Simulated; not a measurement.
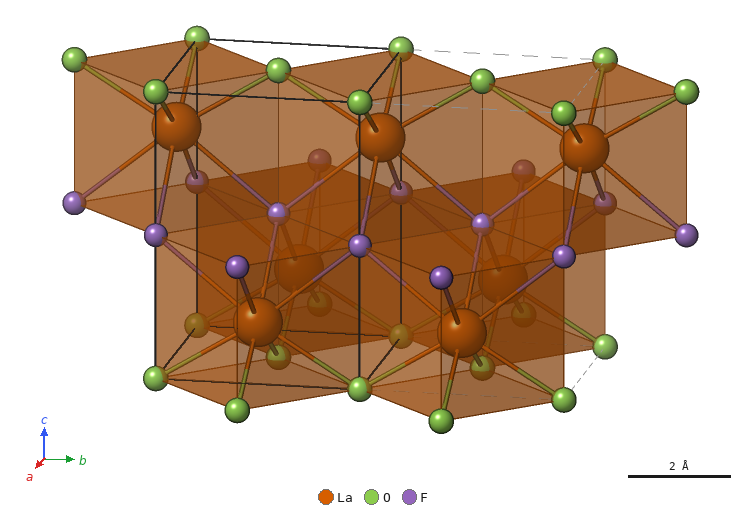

A polyhedral rendering, viewed slightly off an axis. A block of 1×2×1 cells is shown, with one conventional unit cell in solid outline. Some atoms of the next cells are drawn as well. Cell: a = 4.085 Å, b = 4.085 Å, c = 5.830 Å, α = 90.00°, β = 90.00°, γ = 90.00°.

- The structure is one of LaOF.
- The atoms follow space group P4/nmm (No. 129); the Bravais lattice is primitive tetragonal.
- Atoms per cell: 6 (2 La, 2 O, 2 F).
- The neighbours of La are four O and four F in a distorted cubic arrangement (about 2.4 Å to O, 2.6 Å to F). Each O has four La in a distorted tetrahedral arrangement at about 2.4 Å. The coordination shell of F holds four La in a distorted tetrahedral arrangement at about 2.6 Å.
- The bonds build a three-dimensional framework.

Provenance: a structure as deposited in the Crystallography Open Database. Earlier steps of the study may have refined or changed the cell and positions. It was the input of a calculation with the program.

Run time: the run behind this (6 atoms in its input) took 18 s on 2 threads (processor not recorded). The program was a development build.
